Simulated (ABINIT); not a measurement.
## Run report: WC, single-point calculation

The run: single-point calculation of WC (P-6m2, 2 atoms in the cell). Method and program: Kohn-Sham DFT of a periodic cell, RPBE, JTH PAW PBE v2.0, no spin polarisation (ABINIT 10.8.3).

The structure derives from an entry of the Crystallography Open Database.

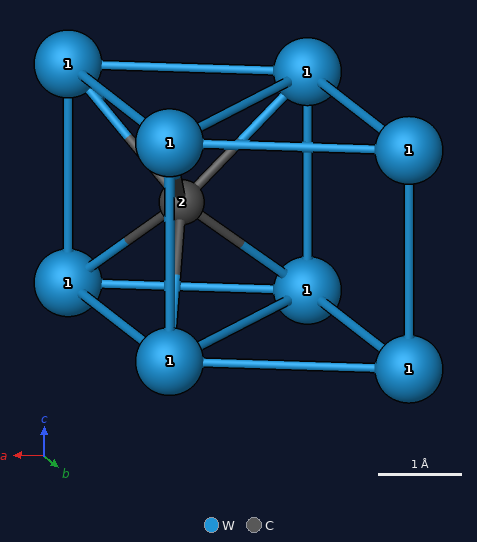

**Figure 1.** The structure (ball-and-stick view of the cell of the calculation, seen at an oblique angle; atoms are numbered from 1 in the order of the input). An atom can appear more than once, as a periodic image. Near neighbours in the periodic cell (some may lie outside the picture): W has 6 C at 2.20 Å and 8 W at 2.84 to 2.91 Å; C has 6 W at 2.20 Å.

The input:
```
# Pseudopotentials
pp_dirpath "./"
pseudos "W.GGA_PBE-JTH.xml, C.GGA_PBE-JTH.xml"

# Structure
acell 3*1.0
rprim
     5.4924889812     0.0000000000     0.0000000000
    -2.7462444906     4.7566349877     0.0000000000
     0.0000000000     0.0000000000     5.3603971251
ntypat 2
znucl 74 6
natom 2
typat 1 2
xred
     0.0000000000     0.0000000000     0.0000000000
     0.6666666667     0.3333333333     0.5000000000

# Plane-wave basis
ecut 19.0
pawecutdg 38.0
pawxcdev 0

# k points
kptopt 1
ngkpt 8 8 7
nshiftk 1
shiftk 0.0 0.0 0.0

# Exchange and correlation
ixc 15

# Bands and occupations
nband 13
occopt 4
tsmear 0.00183747

# SCF cycle
nstep 100
tolvrs 1.0e-9

# Output
iomode 3
prtwf 0
prtden 0
prteig 0
prtebands 0
enunit 1
```

Run as:
```bash
abinit run.abi > log 2>&1
```

The program's output:
```
.Version 10.8.3 of ABINIT
 Symmetries : space group P-6 m 2 (#187); Bravais hP (primitive hexag.)
================================================================================
 Values of the parameters that define the memory need of the present run
     intxc =       0    ionmov =       0      iscf =      17    lmnmax =      18
     lnmax =       6     mgfft =      24  mpssoang =       3    mqgrid =    3001
     natom =       2  nloc_mem =       2    nspden =       1   nspinor =       1
    nsppol =       1      nsym =      12    n1xccc =       1    ntypat =       2
    occopt =       4   xclevel =       2
       mpw =         574          nfft =       13824          nkpt =          40
 PAW method is used; the additional fine FFT grid is defined by:
   mgfftf=        32    nfftf =     30720
================================================================================
================================================================================

--------------------------------------------------------------------------------
------------- Echo of variables that govern the present computation ------------
--------------------------------------------------------------------------------
 -outvars: echo values of preprocessed input variables --------
            acell      1.0000000000E+00  1.0000000000E+00  1.0000000000E+00 Bohr
              amu      1.83850000E+02  1.20110000E+01
             ecut      1.90000000E+01 Hartree
           enunit           1
              ixc          15
         kptrlatt        8    0    0      0    8    0      0    0    7
          kptrlen      3.75227799E+01
            natom           2
            nband          13
            ngfft          24      24      24
          ngfftdg          32      32      30
             nkpt          40
            nstep         100
             nsym          12
           ntypat           2
           occopt           4
        pawecutdg      3.80000000E+01 Hartree
         pawxcdev           0
           prtden           0
        prtebands           0
           prteig           0
            prtwf           0
            rprim      5.4924889812E+00  0.0000000000E+00  0.0000000000E+00
                      -2.7462444906E+00  4.7566349877E+00  0.0000000000E+00
                       0.0000000000E+00  0.0000000000E+00  5.3603971251E+00
          spgroup         187
           tolvrs      1.00000000E-09
           tsmear      1.83747000E-03 Hartree
            typat      1  2
           useylm           1
           xangst      0.0000000000E+00  0.0000000000E+00  0.0000000000E+00
                       1.4532499990E+00  8.3903427812E-01  1.4182999990E+00
            xcart      0.0000000000E+00  0.0000000000E+00  0.0000000000E+00
                       2.7462444906E+00  1.5855449959E+00  2.6801985626E+00
             xred      0.0000000000E+00  0.0000000000E+00  0.0000000000E+00
                       6.6666666667E-01  3.3333333333E-01  5.0000000000E-01
            znucl       74.00000    6.00000

================================================================================

 chkinp: Checking input parameters for consistency.

================================================================================
== DATASET  1 ==================================================================

--- !DatasetInfo
iteration_state: {dtset: 1, }
dimensions: {natom: 2, nkpt: 40, mband: 13, nsppol: 1, nspinor: 1, nspden: 1, mpw: 574, }
cutoff_energies: {ecut:  19.0, pawecutdg:  38.0, }
electrons: {nelect:   1.80000000E+01, charge:   0.00000000E+00, occopt:   4.00000000E+00, tsmear:   1.83747000E-03, }
meta: {optdriver: 0, ionmov: 0, optcell: 0, iscf: 17, paral_kgb: 0, }
...

 Exchange-correlation functional for the present dataset will be:
  GGA: RPBE functional - ixc=15
  Hammer, L. B. Hansen, and J. K. Norskov, PRB 59, 7413 (1999)

 Real(R)+Recip(G) space primitive vectors, cartesian coordinates (Bohr,Bohr^-1):
 R(1)=  5.4924890  0.0000000  0.0000000  G(1)=  0.1820668  0.1051163  0.0000000
 R(2)= -2.7462445  4.7566350  0.0000000  G(2)=  0.0000000  0.2102327  0.0000000
 R(3)=  0.0000000  0.0000000  5.3603971  G(3)=  0.0000000  0.0000000  0.1865533
 Unit cell volume ucvol=  1.4004448E+02 bohr^3
 Angles (23,13,12)=  9.00000000E+01  9.00000000E+01  1.20000000E+02 degrees

 Coarse grid specifications (used for wave-functions):

 getcut: wavevector=  0.0000  0.0000  0.0000  ngfft=  24  24  24
         ecut(hartree)=     19.000   => boxcut(ratio)=   2.22690

 getcut : COMMENT -
  Note that boxcut > 2.2 ; recall that boxcut=Gcut(box)/Gcut(sphere) = 2
  is sufficient for exact treatment of convolution.
  Such a large boxcut is a waste : you could raise ecut
  e.g. ecut=   23.555583 Hartrees makes boxcut=2

 Fine grid specifications (used for densities):

 getcut: wavevector=  0.0000  0.0000  0.0000  ngfft=  32  32  30
         ecut(hartree)=     38.000   => boxcut(ratio)=   2.01682

--- Pseudopotential description ------------------------------------------------
- pspini: atom type   1  psp file is ./W.GGA_PBE-JTH.xml
 Pseudopotential format is: paw10
 basis_size (lnmax)=  6 (lmn_size= 18), orbitals=   0   0   1   1   2   2
 Spheres core radius: rc_sph= 2.41188978
 Shapefunction is BESSEL type: shapef(r,l)=aa(1,l)*jl(q(1,l)*r)+aa(2,l)*jl(q(2,l)*r)
 Radius for shape functions =  2.10354610
 Compensation charge density is not taken into account in XC energy/potential

- pspini: atom type   2  psp file is ./C.GGA_PBE-JTH.xml
 Pseudopotential format is: paw10
 basis_size (lnmax)=  4 (lmn_size=  8), orbitals=   0   0   1   1
 Spheres core radius: rc_sph= 1.50736703
 Shapefunction is SIN type: shapef(r)=[sin(pi*r/rshp)/(pi*r/rshp)]**2
 Radius for shape functions =  1.30052589
 Compensation charge density is not taken into account in XC energy/potential

   9.26042540E+02                                ecore*ucvol(ha*bohr**3)
--------------------------------------------------------------------------------

================================================================================

--- !BeginCycle
iteration_state: {dtset: 1, }
solver: {iscf: 17, nstep: 100, nline: 4, wfoptalg: 10, }
tolerances: {tolvrs: 1.00E-09, }
...

     iter   Etot(hartree)      deltaE(h)  residm     nres2
 ETOT  1  -72.187159458775    -7.219E+01 1.479E+01 7.715E+00
 ETOT  2  -74.704659327631    -2.517E+00 4.922E-02 5.749E+00
 ETOT  3  -74.682407699089     2.225E-02 2.736E-02 9.286E-01
 ETOT  4  -74.681279055525     1.129E-03 1.328E-02 3.177E-01
 ETOT  5  -74.680056710627     1.222E-03 7.594E-04 1.538E-02
 ETOT  6  -74.680164570129    -1.079E-04 7.518E-04 2.636E-03
 ETOT  7  -74.680174190644    -9.621E-06 1.028E-04 1.339E-04
 ETOT  8  -74.680174863865    -6.732E-07 2.249E-04 4.660E-05
 ETOT  9  -74.680174631125     2.327E-07 3.882E-05 8.647E-07
 ETOT 10  -74.680174642318    -1.119E-08 5.306E-05 5.284E-07
 ETOT 11  -74.680174641132     1.187E-09 8.393E-06 2.103E-07
 ETOT 12  -74.680174639993     1.139E-09 1.274E-05 7.033E-10

 At SCF step   12       nres2   =  7.03E-10 < tolvrs=  1.00E-09 =>converged.

 Cartesian components of stress tensor (hartree/bohr^3)
  sigma(1 1)= -3.55077543E-04  sigma(3 2)=  0.00000000E+00
  sigma(2 2)= -3.55077543E-04  sigma(3 1)=  0.00000000E+00
  sigma(3 3)= -3.58181950E-04  sigma(2 1)=  0.00000000E+00

--- !ResultsGS
iteration_state: {dtset: 1, }
comment   : Summary of ground state results
lattice_vectors:
- [  5.4924890,   0.0000000,   0.0000000, ]
- [ -2.7462445,   4.7566350,   0.0000000, ]
- [  0.0000000,   0.0000000,   5.3603971, ]
lattice_lengths: [   5.49249,    5.49249,    5.36040, ]
lattice_angles: [ 90.000,  90.000, 120.000, ] # degrees, (23, 13, 12)
lattice_volume:   1.4004448E+02
convergence: {deltae:  1.139E-09, res2:  7.033E-10, residm:  1.274E-05, diffor: null, }
etotal    :  -7.46801746E+01
entropy   :   0.00000000E+00
fermie    :   3.75846160E-01
cartesian_stress_tensor: # hartree/bohr^3
- [ -3.55077543E-04,   0.00000000E+00,   0.00000000E+00, ]
- [  0.00000000E+00,  -3.55077543E-04,   0.00000000E+00, ]
- [  0.00000000E+00,   0.00000000E+00,  -3.58181950E-04, ]
pressure_GPa:   1.0477E+01
xred      :
- [  0.0000E+00,   0.0000E+00,   0.0000E+00,  W]
- [  6.6667E-01,   3.3333E-01,   5.0000E-01,  C]
cartesian_forces: # hartree/bohr
- [  9.80482704E-29,  -5.66081953E-29,  -0.00000000E+00, ]
- [ -9.80482704E-29,   5.66081953E-29,  -0.00000000E+00, ]
force_length_stats: {min:   1.13216391E-28, max:   1.13216391E-28, mean:   1.13216391E-28, }
...

 Integrated electronic density in atomic spheres:
 ------------------------------------------------
 Atom  Sphere_radius  Integrated_density
    1        2.41189         11.86637993
    2        1.50737          2.48003692

================================================================================

 ----iterations are completed or convergence reached----

 Mean square residual over all n,k,spin=   36.275E-09; max=  12.743E-06
 reduced coordinates (array xred) for    2 atoms
       0.000000000000      0.000000000000      0.000000000000
       0.666666666667      0.333333333333      0.500000000000
 rms dE/dt=  1.3905E-27; max dE/dt=  2.1541E-27; dE/dt below (all hartree)
    1      -0.000000000000      0.000000000000      0.000000000000
    2      -0.000000000000      0.000000000000      0.000000000000

 cartesian coordinates (angstrom) at end:
    1      0.00000000000000     0.00000000000000     0.00000000000000
    2      1.45324999900754     0.83903427812236     1.41829999903425

 cartesian forces (hartree/bohr) at end:
    1      0.00000000000000    -0.00000000000000    -0.00000000000000
    2     -0.00000000000000     0.00000000000000    -0.00000000000000
 frms,max,avg= 6.5365514E-29 9.8048270E-29   0.000E+00  0.000E+00  0.000E+00 h/b

 cartesian forces (eV/Angstrom) at end:
    1      0.00000000000000    -0.00000000000000    -0.00000000000000
    2     -0.00000000000000     0.00000000000000    -0.00000000000000
 frms,max,avg= 3.3612299E-27 5.0418448E-27   0.000E+00  0.000E+00  0.000E+00 e/A
 length scales=  1.000000000000  1.000000000000  1.000000000000 bohr
              =  0.529177210544  0.529177210544  0.529177210544 angstroms
 Fermi (or HOMO) energy (eV) =  10.22730   Average Vxc (eV)= -13.51432
 Eigenvalues (   eV  ) for nkpt=  40  k points:
 kpt#   1, nband= 13, wtk=  0.00223, kpt=  0.0000  0.0000  0.0000 (reduced coord)
 -63.98463  -27.96628  -27.84860  -27.84860   -4.44944    5.74723    6.73689    6.73689
  10.15626   13.31346   13.31346   15.71032   15.71042
 prteigrs : prtvol=0 or 1, do not print more k-points.

--- !EnergyTerms
iteration_state     : {dtset: 1, }
comment             : Components of total free energy in Hartree
kinetic             :  1.01001418098330E+01
hartree             :  1.07247388351146E+01
xc                  : -9.85447259985544E+00
Ewald energy        : -6.60113243272677E+01
psp_core            :  6.61248883072316E+00
local_psp           : -3.06587603200013E+01
PAW spherical_terms :  4.40702736991332E+00
internal            : -7.46801604015404E+01
'-kT*entropy'       : -5.00796742240968E-06
total_energy        : -7.46801654095078E+01
total_energy_eV     : -2.03215082587187E+03
...

--- !EnergyTermsDC
iteration_state     : {dtset: 1, }
comment             : '"Double-counting" decomposition of free energy'
band_energy         : -9.13818484298210E+00
Ewald energy        : -6.60113243272677E+01
psp_core            :  6.61248883072316E+00
xc_dc               : -1.40850077828302E+01
PAW spherical_terms :  7.94185849033144E+00
internal            : -7.46801696320254E+01
'-kT*entropy'       : -5.00796742240968E-06
total_energy_dc     : -7.46801746399929E+01
total_energy_dc_eV  : -2.03215107704616E+03
...

--- !EnergyTermsWithPAWCore
iteration_state     : {dtset: 1, }
comment             : 'Components of total free energy, including PAW core contributions'
Total energy        : -1.61815597209900E+04
Total energy DC     : -1.61815597302205E+04
Total energy (eV)   : -4.40322671630267E+05
Total energy DC (eV): -4.40322671881442E+05
...

 Cartesian components of stress tensor (hartree/bohr^3)
  sigma(1 1)= -3.55077543E-04  sigma(3 2)=  0.00000000E+00
  sigma(2 2)= -3.55077543E-04  sigma(3 1)=  0.00000000E+00
  sigma(3 3)= -3.58181950E-04  sigma(2 1)=  0.00000000E+00

-Cartesian components of stress tensor (GPa)         [Pressure=  1.0477E+01 GPa]
- sigma(1 1)= -1.04467420E+01  sigma(3 2)=  0.00000000E+00
- sigma(2 2)= -1.04467420E+01  sigma(3 1)=  0.00000000E+00
- sigma(3 3)= -1.05380768E+01  sigma(2 1)=  0.00000000E+00

== END DATASET(S) ==============================================================
================================================================================

 -outvars: echo values of variables after computation  --------
            acell      1.0000000000E+00  1.0000000000E+00  1.0000000000E+00 Bohr
           etotal     -7.4680174640E+01
            fcart      9.8048270370E-29 -5.6608195292E-29 -0.0000000000E+00
                      -9.8048270370E-29  5.6608195292E-29 -0.0000000000E+00
            rprim      5.4924889812E+00  0.0000000000E+00  0.0000000000E+00
                      -2.7462444906E+00  4.7566349877E+00  0.0000000000E+00
                       0.0000000000E+00  0.0000000000E+00  5.3603971251E+00
           strten     -3.5507754335E-04 -3.5507754285E-04 -3.5818195050E-04
                       0.0000000000E+00  0.0000000000E+00  0.0000000000E+00
           xangst      0.0000000000E+00  0.0000000000E+00  0.0000000000E+00
                       1.4532499990E+00  8.3903427812E-01  1.4182999990E+00
             xred      0.0000000000E+00  0.0000000000E+00  0.0000000000E+00
                       6.6666666667E-01  3.3333333333E-01  5.0000000000E-01
 Calculation completed.
```

Summary:

```json
{"quantity": "outcome", "value": "converged"}
{"quantity": "space group (tolerance 0.01 Å)", "value": "P-6m2 (187)"}
{"quantity": "electrons treated", "value": "18"}
{"quantity": "free energy", "value": "−2032.1511 eV"}
{"quantity": "Fermi energy", "value": "10.227 eV"}
{"quantity": "gap on the k-point mesh", "value": "none (metallic)"}
{"quantity": "pressure", "value": "10.48 GPa"}
{"quantity": "largest force (length of the vector)", "value": "under 0.001 eV/Å"}
{"quantity": "hardware", "value": "1 thread of Arm Neoverse V2, 24 GiB of memory available, shared host"}
{"quantity": "wall time", "value": "9.9 s"}
{"quantity": "peak memory", "value": "0.09 GiB"}
```

Notes:

Spin–orbit coupling is left out, which matters for W. The cell is under a pressure of 10.5 GPa at this level, so it is not at its volume of zero pressure.
